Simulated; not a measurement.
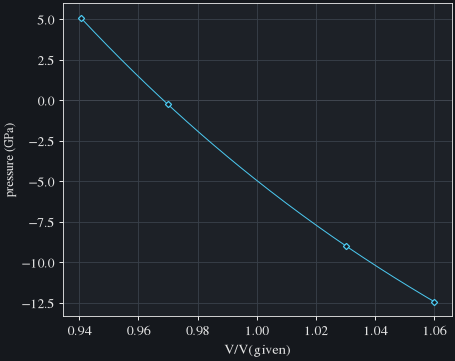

The figure shows the pressure against V/V(given) for HfH₂, space group I4/mmm (No. 139).

The given structure:
```
Hf H
1.0
    -1.73070    1.73070    2.14480
     1.73070   -1.73070    2.14480
     1.73070    1.73070   -2.14480
Hf H
1 2
Direct
  0.00000 0.00000 0.00000
  0.25000 0.75000 0.50000
  0.75000 0.25000 0.50000
```

Computed with an electronic-structure code: periodic Kohn-Sham DFT of a crystal at fixed atoms, scaled to the stated factor times the given cell; pressure positive in compression. Level: LDA.

- method: frozen-core PAW
- relativity: scalar
- k mesh: 15×15×15
- occupations: Fermi–Dirac
- smearing width: 0.03 eV
- wave cutoff: 420 eV
- PAW set: soft_2

V(given) is 8.57 Å³/atom.

From this curve and the settings, what does the calculation give for the largest field gradient Vzz at the same points?

The largest field gradient Vzz rises from −3.653 1e21 V/m² at V/V(given) 0.941 to −3.407 1e21 V/m² at 1.060.

| V/V(given) | largest field gradient Vzz (1e21 V/m²) |
| --- | --- |
| 0.941 | −3.653 |
| 0.970 | −3.601 |
| 1.030 | −3.484 |
| 1.060 | −3.407 |

Caveats: PAW files made with PBE; field gradient without spin-orbit coupling on heavy atoms; no gap: field gradients move with the k mesh; no spin-orbit coupling on heavy atoms; the atomic fractions, and in a volume scan the shape, are frozen while scaling, which makes layered, chain and framework solids too stiff.

Run times: 4 timed runs behind this (inputs of 3 atoms) needed 5.2 to 6.8 s of wall time each, on one thread of Intel Xeon 6975P-C (Granite Rapids). Launch command: `dft run input.yaml --threads 1 --pin off --max-ram 4096MiB --backend cpu --events-out ev --progress --plain --runs-dir out`. The hosts were shared with other jobs. The program was a development build.
